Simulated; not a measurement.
## WC: geometry relaxation (part 2 of 2)

WC (slab, 6 atoms in the cell); DFT PBEsol, scalar-relativistic, plane waves, PAW, no spin polarisation; cutoff 420 eV, 10×10×1 k-mesh, Gaussian smearing of 0.1 eV. The structure derives from an entry of the Crystallography Open Database. The input holds or restrains some coordinates. It belongs to a series of runs on one base structure; here: clean slab, lower half held.

Geometry of the input (Å; fractional positions):
```
2.8276  0.0000  0.0000
0.0000  2.8984  0.0000
0.0000  0.0000  22.8569
C  0.5000  0.0000  0.3719
W  0.0000  0.5000  0.4085
C  0.5000  0.5000  0.4817
W  0.0000  0.0000  0.5183
C  0.5000  0.0000  0.5915
W  0.0000  0.5000  0.6281
```

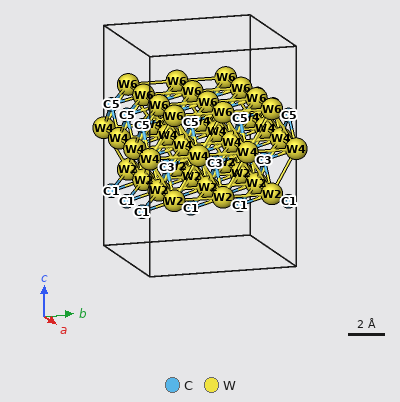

Figure 1. The geometry at step 2 of the log (ball-and-stick view of the 3 × 3 repeat of the cell, with the vacuum cut short, seen slightly off an axis; atoms are numbered from 1 in the order of the input).

The program's output, continued
```
SCF iter   1: F=—  HF=-31506.742478 eV  |F-HF|=—  |Δ(HF+E_count)|=         —  Δρ=2.62e-3  dr2=5.31e-2  ethr=6.41e-4  p=0.030 e·Å  D=2.90e-2 V/Å  ΔV_dip=-0.66 eV  dr2_dipole=4.67e-3  V_vac-E_F(+/−)=5.30/5.96 eV  ⟨swp⟩=3.8  Hψ=2668  notcnv=0  defer=49
efield: sawtooth ramp at fractional position 0.9800 (handed on by an earlier solve), width 0.0400; the density the first Hamiltonian is built on has a dipole p = 0.030 e·Å; the dipole correction subtracts the counter field D = 2.90e-2 V/Å, which shifts the + side's vacuum level by -0.66 eV against the − side's; the planar-averaged density in the ramp window peaks in size at 1.4e-6 e/Å³
preconditioner: auto → LDOS  [metal: Δε(μ)=0.007 eV  Ē_g=7.431 eV  σ=0.100 eV  W_gap=0.04  n_scr=22 (ndim 8)  ℏωp=14.9 eV  f_vac=0.587  D(μ)=5.33/eV (n_scr^D=32)  β→1.0]
SCF iter   2: F=—  HF=-31506.737740 eV  |F-HF|=—  |Δ(HF+E_count)|=   4.74e-3  Δρ=1.23e-3  dr2=5.09e-3  ethr=9.84e-5  p=0.029 e·Å  D=2.79e-2 V/Å  ΔV_dip=-0.64 eV  dr2_dipole=8.12e-5  V_vac-E_F(+/−)=5.33/5.96 eV  ⟨swp⟩=2.0  Hψ=1891  notcnv=0  defer=49
SCF iter   3: F=—  HF=-31506.737358 eV  |F-HF|=—  |Δ(HF+E_count)|=   3.82e-4  Δρ=5.46e-4  dr2=2.26e-3  ethr=9.42e-6  p=0.029 e·Å  D=2.81e-2 V/Å  ΔV_dip=-0.64 eV  dr2_dipole=2.31e-4  V_vac-E_F(+/−)=5.32/5.97 eV  ⟨swp⟩=3.0  Hψ=2369  notcnv=0  defer=49
SCF iter   4: F=—  HF=-31506.737109 eV  |F-HF|=—  |Δ(HF+E_count)|=   2.49e-4  Δρ=2.39e-4  dr2=4.26e-4  ethr=4.19e-6  p=0.029 e·Å  D=2.80e-2 V/Å  ΔV_dip=-0.64 eV  dr2_dipole=1.57e-5  V_vac-E_F(+/−)=5.33/5.97 eV  ⟨swp⟩=2.0  Hψ=1499  notcnv=0  defer=49
SCF iter   5: F=—  HF=-31506.737075 eV  |F-HF|=—  |Δ(HF+E_count)|=   3.35e-5  Δρ=6.74e-5  dr2=2.22e-5  ethr=7.88e-7  p=0.029 e·Å  D=2.79e-2 V/Å  ΔV_dip=-0.64 eV  dr2_dipole=1.39e-6  V_vac-E_F(+/−)=5.33/5.97 eV  ⟨swp⟩=2.0  Hψ=1631  notcnv=0  defer=49
SCF iter   6: F=-31506.737077 eV  HF=-31506.737078 eV  |F-HF|=1.60e-7  |Δ(HF+E_count)|=   2.43e-6  Δρ=2.60e-5  dr2=1.85e-6  ethr=3.47e-8  p=0.029 e·Å  D=2.80e-2 V/Å  ΔV_dip=-0.64 eV  dr2_dipole=4.92e-8  V_vac-E_F(+/−)=5.33/5.97 eV  ⟨swp⟩=23.1  Hψ=13764  notcnv=0
SCF 3 converged in 6 iterations: F = -31506.737077 eV  dr2 = 1.85e-6
relax step   3: F+E_penalty+E_count = -31506.73707738 eV  Δ(F+E_penalty+E_count) = -1.242e-2 eV  max|allowed force component| = 1.592e-1 eV/Å  Δτ_max = 0.0436 Å  (6 SCF iters, dr2 threshold 1.87e-5 eV, accepted)
SCF iter   1: F=—  HF=-31506.738187 eV  |F-HF|=—  |Δ(HF+E_count)|=         —  Δρ=5.30e-4  dr2=1.46e-3  ethr=3.04e-5  p=0.029 e·Å  D=2.80e-2 V/Å  ΔV_dip=-0.64 eV  dr2_dipole=5.56e-5  V_vac-E_F(+/−)=5.33/5.97 eV  ⟨swp⟩=2.0  Hψ=2068  notcnv=0
efield: sawtooth ramp at fractional position 0.9800 (handed on by an earlier solve), width 0.0400; the density the first Hamiltonian is built on has a dipole p = 0.029 e·Å; the dipole correction subtracts the counter field D = 2.80e-2 V/Å, which shifts the + side's vacuum level by -0.64 eV against the − side's; the planar-averaged density in the ramp window peaks in size at 1.1e-6 e/Å³
preconditioner: auto → LDOS  [metal: Δε(μ)=0.008 eV  Ē_g=7.439 eV  σ=0.100 eV  W_gap=0.05  n_scr=22 (ndim 8)  ℏωp=14.9 eV  f_vac=0.587  D(μ)=5.18/eV (n_scr^D=28)  β→1.0]
SCF iter   2: F=—  HF=-31506.737904 eV  |F-HF|=—  |Δ(HF+E_count)|=   2.83e-4  Δρ=2.82e-4  dr2=2.29e-4  ethr=2.71e-6  p=0.029 e·Å  D=2.80e-2 V/Å  ΔV_dip=-0.64 eV  dr2_dipole=1.05e-5  V_vac-E_F(+/−)=5.33/5.97 eV  ⟨swp⟩=2.7  Hψ=2075  notcnv=0
SCF iter   3: F=—  HF=-31506.737880 eV  |F-HF|=—  |Δ(HF+E_count)|=   2.37e-5  Δρ=7.02e-5  dr2=3.27e-5  ethr=4.24e-7  p=0.029 e·Å  D=2.80e-2 V/Å  ΔV_dip=-0.64 eV  dr2_dipole=2.08e-6  V_vac-E_F(+/−)=5.33/5.97 eV  ⟨swp⟩=2.8  Hψ=2115  notcnv=0
SCF iter   4: F=—  HF=-31506.737877 eV  |F-HF|=—  |Δ(HF+E_count)|=   2.98e-6  Δρ=2.12e-5  dr2=3.08e-6  ethr=6.06e-8  p=0.029 e·Å  D=2.80e-2 V/Å  ΔV_dip=-0.64 eV  dr2_dipole=2.40e-7  V_vac-E_F(+/−)=5.33/5.97 eV  ⟨swp⟩=2.6  Hψ=1899  notcnv=0
SCF iter   5: F=-31506.737877 eV  HF=-31506.737878 eV  |F-HF|=1.39e-7  |Δ(HF+E_count)|=   6.28e-7  Δρ=8.27e-6  dr2=3.74e-7  ethr=3.97e-9  p=0.029 e·Å  D=2.81e-2 V/Å  ΔV_dip=-0.64 eV  dr2_dipole=7.19e-8  V_vac-E_F(+/−)=5.33/5.97 eV  ⟨swp⟩=19.7  Hψ=12335  notcnv=0
SCF 4 converged in 5 iterations: F = -31506.737877 eV  dr2 = 3.74e-7
relax step   4: F+E_penalty+E_count = -31506.73787741 eV  Δ(F+E_penalty+E_count) = -8.000e-4 eV  max|allowed force component| = 1.765e-2 eV/Å  Δτ_max = 0.0073 Å  (5 SCF iters, dr2 threshold 2.14e-6 eV, accepted)
iter 1 solved again at ethr=6.88e-10 eV; its pass at ethr=3.10e-3 eV (dr2=3.72e-7 eV) is discarded
SCF iter   1: F=—  HF=-31506.737927 eV  |F-HF|=—  |Δ(HF+E_count)|=         —  Δρ=8.29e-6  dr2=3.71e-7  ethr=6.88e-10  p=0.029 e·Å  D=2.81e-2 V/Å  ΔV_dip=-0.64 eV  dr2_dipole=7.07e-8  V_vac-E_F(+/−)=5.33/5.97 eV  ⟨swp⟩=1.0  Hψ=3240  notcnv=0
efield: sawtooth ramp at fractional position 0.9800 (handed on by an earlier solve), width 0.0400; the density the first Hamiltonian is built on has a dipole p = 0.029 e·Å; the dipole correction subtracts the counter field D = 2.81e-2 V/Å, which shifts the + side's vacuum level by -0.64 eV against the − side's; the planar-averaged density in the ramp window peaks in size at 1.1e-6 e/Å³
preconditioner: auto → LDOS  [metal: Δε(μ)=0.005 eV  Ē_g=7.437 eV  σ=0.100 eV  W_gap=0.03  n_scr=22 (ndim 8)  ℏωp=14.9 eV  f_vac=0.587  D(μ)=5.14/eV (n_scr^D=24)  β→1.0]
SCF iter   2: F=-31506.737878 eV  HF=-31506.737878 eV  |F-HF|=5.17e-8  |Δ(HF+E_count)|=   4.94e-5  Δρ=4.10e-6  dr2=3.52e-8  ethr=1.85e-10  p=0.029 e·Å  D=2.81e-2 V/Å  ΔV_dip=-0.64 eV  dr2_dipole=1.74e-11  V_vac-E_F(+/−)=5.33/5.97 eV  ⟨swp⟩=11.4  Hψ=10314  notcnv=0
SCF 5 converged in 2 iterations: F = -31506.737878 eV  dr2 = 3.52e-8
relax step   5: F+E_penalty+E_count = -31506.73787777 eV  Δ(F+E_penalty+E_count) = -3.563e-7 eV  max|allowed force component| = 1.757e-2 eV/Å  Δτ_max = 0.0000 Å  (2 SCF iters, accepted)
WARN: The output density's exchange-correlation potential varies sharply where the density is thin. Do not read a vacuum level from v_tot or v_xc, or from such a field of the output density. On a cell that repeats whose density bears no net charge and no dipole along the vacuum's axis use v_es (v_loc + v_h of the components); under efield.dipole_correction with no amplitude use v_es + v_field, which holds any external_charges[].barrier, or the levels of the report's work_function block, which leave it out; under a non-zero efield.amplitude the vacuum is tilted and has no level; on a cell that repeats and bears such a dipole with no correction it is tilted too, and efield.dipole_correction with no amplitude gives each side of its ramp a level where efield: is served; in a cell that repeats whose density bears a net charge (total_charge, or a fill off its count) it is curved and has none; of a slab under crystal.periodic whose density bears no net charge use v_es, which has a level on each side, short of where the two are joined; of another it falls or rises all the way out and has none; of a slab beside external_charges read slab_vacuum_level instead, which it has where they leave it neutral. The grid or the basis barely resolves most such structure, and the values can differ between equally converged runs; as a rule a tighter scf.convergence.dr2_threshold does not remove it. Where the density itself ripples (under the LDA too) a higher basis.ecutwfc lessens it. The files hold the spikes' plane waves up to the density's cutoff. Files: v_tot_of_output_density and the like, and their columns of v_z.tsv (output.write_potential); v_xc_of_output_density and the like, and their columns of v_comp_z.tsv (output.write_potential_components). Measured: with its Gaussian average of σ = 0.25 Å subtracted twice, the exchange-correlation potential is over 0.1 eV at 5 of the grid points where the equally averaged density (valence and model cores) is under 1e-3 e/Å³, and 0.131 eV at the most among them, at an averaged density of 1.0e-7 e/Å³. The input density's (outcome.potential() and, of a run that writes arrays, v_tot and v_xc) is over 0.1 eV, so measured, at 170 points of its own thin density, 0.186 eV at the most. See output.write_potential in the manual, Limitations
SCF converged after 2 iterations
Free energy (F): -31506.737878 eV
Harris-Foulkes:  -31506.737878 eV  (|F-HF|=5.17e-8)
Internal energy: -31506.712189 eV  (E = F + TS)
E sigma→0 (E₀):  -31506.725033 eV
Entropy (-TS):   -0.025689 eV (-4.282 meV/atom)
Fermi energy:    3.110377 eV
Dipole field:    D = 0.028063 V/Å  (p = 0.029051 e·Å, saw-weighted, corrected)
Work function:   Φ+ = 5.3268 eV   Φ− = 5.9682 eV
Levels:          The Fermi level and band energies are counted from a zero that moves with the ramp; work functions are not
--- Per-component energies (eV) ---
  E_band       = -1106.807905
  E_kinetic    = 1613.955780
  E_local      = -58888.880836  (includes V_loc(G=0)·N_el)
  E_nonlocal   = 87.607297
  E_hartree    = 28686.200260
  E_xc         = -937.334737
  E_vxc        = -891.939337  (∫ρ·V_xc dr)
  E_paw        = -25592.355661  (= ΣΔE_a)
  E_vpaw       = -399.632273  (= ΣTr[D̂ρ^β])
  E_aug_tail   = -0.000192  (compensation charges beyond the density's cutoff)
  E_efield     = 0.000408  (sawtooth field / dipole correction)
  E_vefield    = -0.332820  (∫n·V_field dr)
  E_ewald      = 23523.366814
  E_core_change = 0.728678  (= ΣΔE_core)
  E_smearing   = -0.025689  (= −TS)
  E_closure    = -0.000000  (closes the sum)
  Σ components = -31506.737878   (vs F -31506.737878, Δ=0.00e0)
--- Forces (eV/Å), atoms counted from 1 ---
  atom   1  C      0.00000000     0.00000000     2.70946035
  atom   2  W      0.00000000    -0.00000000    -2.59839041
  atom   3  C      0.00000000    -0.00000000    -0.12738539
  atom   4  W      0.00000000     0.00000000     0.00619379
  atom   5  C      0.00000000     0.00000000     0.01756724
  atom   6  W      0.00000000    -0.00000000    -0.00731656
  max |Σ_I F_I| component: 1.29e-4 eV/Å
--- Band table (eV; the first three rows and the last of 36) ---
  k-point 0: bands = ["-70.7513", "-70.7319", "-70.6769", "-35.3966", "-35.0962", "-34.8344", "-34.7410", "-34.7309", "-34.7247", "-34.6852", "-34.6463", "-34.6341", "-10.8943", "-9.5565", "-8.1893", "-3.2191", "-1.9045", "-0.9201", "-0.5436", "-0.2139", "-0.0905", "0.0199", "0.1767", "1.3223", "1.4689", "2.3246", "2.8613", "3.5817", "5.5855", "5.9747", "6.3020", "6.6894", "7.2757"]
  k-point 1: bands = ["-70.7479", "-70.7286", "-70.6748", "-35.3804", "-35.1051", "-34.8913", "-34.7933", "-34.7425", "-34.7169", "-34.6893", "-34.6797", "-34.6307", "-10.7049", "-9.3835", "-8.0106", "-3.1969", "-1.9988", "-1.0733", "-0.4883", "-0.3122", "-0.1049", "0.1424", "0.2779", "1.1575", "1.4803", "2.6009", "2.7879", "3.1166", "5.1015", "5.6367", "6.1451", "6.6701", "7.1174"]
  k-point 2: bands = ["-70.7391", "-70.7198", "-70.6694", "-35.3423", "-35.1550", "-35.0222", "-34.9030", "-34.8507", "-34.7308", "-34.6960", "-34.6651", "-34.6223", "-10.1773", "-8.9202", "-7.5407", "-3.1857", "-2.3914", "-1.7245", "-0.4142", "-0.2693", "-0.1882", "0.4881", "0.6323", "0.7045", "1.6894", "2.2264", "2.8732", "3.1609", "4.4109", "5.2923", "6.0231", "6.0573", "6.3506"]
  k-point 35: bands = ["-70.6751", "-70.6540", "-70.6146", "-35.3429", "-35.3337", "-35.3319", "-35.3275", "-35.3155", "-35.1718", "-34.9635", "-34.8068", "-34.8018", "-8.2932", "-8.0951", "-7.1914", "-3.0843", "-3.0317", "-2.7559", "-2.3909", "-1.1426", "-1.1321", "-0.2408", "0.6088", "1.8560", "2.6232", "2.8898", "4.7019", "4.7873", "5.9970", "7.0479", "8.2075", "8.3774", "8.4058"]
--- Relaxed structure (5 steps of the walk, 5 accepted, 0 SCFs on fresh bases) ---
  F+E_penalty+E_count = -31506.73787777 eV   max|allowed force component| = 1.757e-2 eV/Å
  atoms:
    - { symbol: C, position: [0.5, 0.0, 0.3718789563] }
    - { symbol: W, position: [0.0, 0.49999999999999994, 0.40848496879999996] }
    - { symbol: C, position: [0.5, 0.49999999999999994, 0.4816969938] }
    - { symbol: W, position: [0.0, 1.3777545757340997e-20, 0.5183344789487306] }
    - { symbol: C, position: [0.5, 1.8783217759006216e-19, 0.5919441057995647] }
    - { symbol: W, position: [0.0, 0.49999999999999994, 0.6258993003023821] }
```

Trajectory as extended XYZ (Å, eV, eV/Å), 5 frames, from step=1 to step=5
```
6
Lattice="2.8276 0.0000 0.0000 0.0000 2.8984 0.0000 0.0000 0.0000 22.8569" Properties=species:S:1:pos:R:3:forces:R:3 step=1 energy=-31506.71447
C     1.4138    0.0000    8.5000    0.0000   0.0000   2.6989
W     0.0000    1.4492    9.3367    0.0000   0.0000  -2.6282
C     1.4138    1.4492   11.0101    0.0000   0.0000  -0.0795
W     0.0000    0.0000   11.8468    0.0000   0.0000   0.3247
C     1.4138    0.0000   13.5202    0.0000   0.0000   0.5095
W     0.0000    1.4492   14.3569    0.0000   0.0000  -0.8251
6
Lattice="2.8276 0.0000 0.0000 0.0000 2.8984 0.0000 0.0000 0.0000 22.8569" Properties=species:S:1:pos:R:3:forces:R:3 step=2 energy=-31506.72466
C     1.4138    0.0000    8.5000    0.0000   0.0000   2.7145
W     0.0000    1.4492    9.3367    0.0000   0.0000  -2.5776
C     1.4138    1.4492   11.0101    0.0000   0.0000  -0.2160
W     0.0000    0.0000   11.8491    0.0000   0.0000  -0.5477
C     1.4138    0.0000   13.5059    0.0000   0.0000   0.1053
W     0.0000    1.4492   14.2609    0.0000   0.0000   0.5212
6
Lattice="2.8276 0.0000 0.0000 0.0000 2.8984 0.0000 0.0000 0.0000 22.8569" Properties=species:S:1:pos:R:3:forces:R:3 step=3 energy=-31506.73708
C     1.4138    0.0000    8.5000    0.0000   0.0000   2.7110
W     0.0000    1.4492    9.3367    0.0000   0.0000  -2.5722
C     1.4138    1.4492   11.0101    0.0000   0.0000  -0.1097
W     0.0000    0.0000   11.8510    0.0000   0.0000  -0.1592
C     1.4138    0.0000   13.5227    0.0000   0.0000   0.1335
W     0.0000    1.4492   14.3045    0.0000   0.0000  -0.0029
6
Lattice="2.8276 0.0000 0.0000 0.0000 2.8984 0.0000 0.0000 0.0000 22.8569" Properties=species:S:1:pos:R:3:forces:R:3 step=4 energy=-31506.73788
C     1.4138    0.0000    8.5000    0.0000   0.0000   2.7094
W     0.0000    1.4492    9.3367    0.0000   0.0000  -2.5983
C     1.4138    1.4492   11.0101    0.0000   0.0000  -0.1275
W     0.0000    0.0000   11.8475    0.0000   0.0000   0.0063
C     1.4138    0.0000   13.5300    0.0000   0.0000   0.0177
W     0.0000    1.4492   14.3061    0.0000   0.0000  -0.0073
6
Lattice="2.8276 0.0000 0.0000 0.0000 2.8984 0.0000 0.0000 0.0000 22.8569" Properties=species:S:1:pos:R:3:forces:R:3 step=5 energy=-31506.73788
C     1.4138    0.0000    8.5000    0.0000   0.0000   2.7095
W     0.0000    1.4492    9.3367    0.0000   0.0000  -2.5984
C     1.4138    1.4492   11.0101    0.0000   0.0000  -0.1274
W     0.0000    0.0000   11.8475    0.0000   0.0000   0.0062
C     1.4138    0.0000   13.5300    0.0000   0.0000   0.0176
W     0.0000    1.4492   14.3061    0.0000   0.0000  -0.0073
```

Summary

| quantity | value |
| --- | --- |
| outcome | converged under the restraints of the input |
| electrons treated | 54 |
| free energy | −31506.7379 eV |
| work function, top face | 5.33 eV |
| work function, bottom face | 5.97 eV |
| Fermi energy | 3.110 eV |
| gap on the k-point mesh | none (metallic) |
| final volume | 187.33 Å³ |
| work function (upper face) | 5.33 eV |
| largest force (length of the vector) at the end, held atoms and coordinates included | 2.709 eV/Å |
| hardware | 2 threads of Intel Xeon (Sapphire Rapids), 32 GiB of memory available, shared host |
| wall time | 44 s (CPU time 86 s) |
| peak memory | 0.56 GiB |

Remarks

The program warns: the exchange-correlation potential is rough where the density is thin. Spin–orbit coupling is left out, which matters for W.
